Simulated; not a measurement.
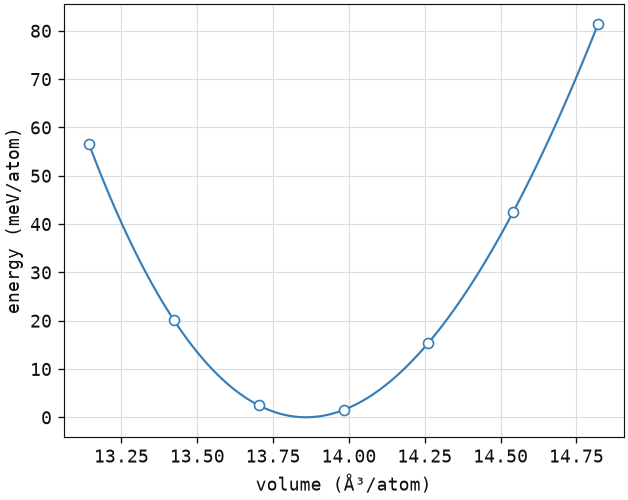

Plotted: energy against volume for Os, space group P6_3/mmc (No. 194).

Structure:
```yaml
crystal:
  lattice:
    - [2.73410, 0.00000, 0.00000]
    - [-1.36705, 2.36780, 0.00000]
    - [0.00000, 0.00000, 4.31970]
  atoms:
    - { symbol: Os, position: [0.66667, 0.33333, 0.75000] }
    - { symbol: Os, position: [0.33333, 0.66667, 0.25000] }
```

Method: plane-wave DFT, no spin polarisation; energies at scaled volumes of the given cell, shape and fractions fixed, counted from the fit's minimum, third-order Birch-Murnaghan fit. Level: HSE03.

k mesh 6×6×3; occupations Fermi–Dirac; smearing width 0.05 eV; potentials built-in PAW; wave cutoff 420 eV; density cutoff 1680 eV.

This calculation gives: equilibrium volume 13.86 Å³/atom and bulk modulus 443 GPa.

Now the level changes from HSE03 to RPBE. What happens?

The equilibrium volume rises from 13.86 to 14.43 Å³/atom (+4.1 %) and the bulk modulus falls from 443 to 383 GPa (−14 %).

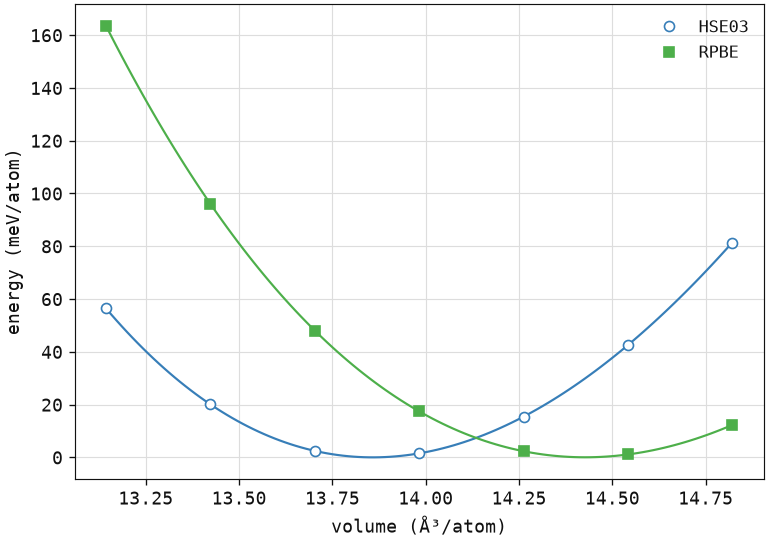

The two results together.

For HSE03, limits of the calculation: coarse k mesh; the atomic fractions, and in a volume scan the shape, are frozen while scaling, which makes layered, chain and framework solids too stiff.

For RPBE, limits of the calculation: the functional was run on potentials made for another functional; the atomic fractions, and in a volume scan the shape, are frozen while scaling, which makes layered, chain and framework solids too stiff.

V0 and the bulk modulus come from third-order Birch–Murnaghan fits.

Wall-clock times with 2 atoms in the input: RPBE single point (7 runs), 0.79 to 1.2 s each; RPBE equation of state, 6.4 s; HSE03 single point (7 runs), 8.1 to 8.7 s each; HSE03 equation of state, 59 s. They ran on 2 threads of Arm Neoverse V1 or Arm Neoverse V2. This isn't a like-for-like benchmark. The hosts were shared, and the program was a development build.
